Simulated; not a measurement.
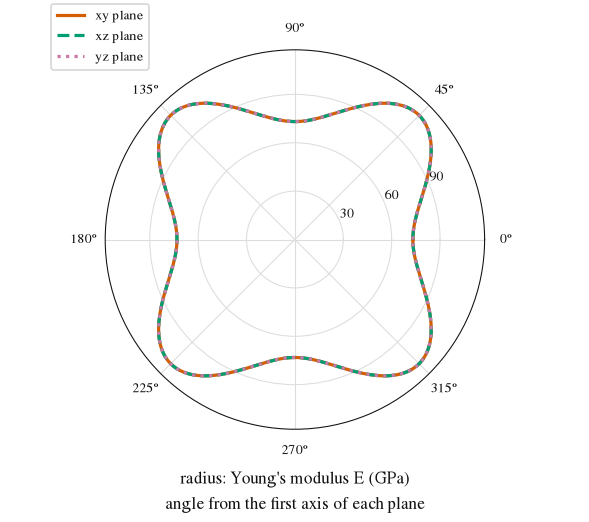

The picture above shows the Young's modulus as a function of direction in the xy, xz and yz planes.

How it was computed, with an electronic-structure code: plane-wave DFT, no spin polarisation; elastic constants in Voigt order on the axes of the given cell. Level: PBE.

For which of these solids was it computed?
A. CdSe, F-43m (No. 216), 28.9 Å³/atom
B. AlAs, F-43m (No. 216), 22.7 Å³/atom
C. BN, F-43m (No. 216), 6.0 Å³/atom

B, AlAs: E along x, y, z: 73.1, 73.1, 73.1 GPa. The others give: CdSe, E along x, y, z: 23.3, 23.3, 23.3 GPa; BN, E along x, y, z: 718, 718, 718 GPa.

For BN, limits of the calculation: pulay correction over one gpa.

Time and hardware: 3 timed runs behind this (PBE elastic-constant) took 5.4 to 83 s of wall time each, on 2 threads of Intel Xeon at 2.5 GHz (Skylake/Cascade Lake) or Intel Xeon at 2.7 GHz. Shared hosts; development build.
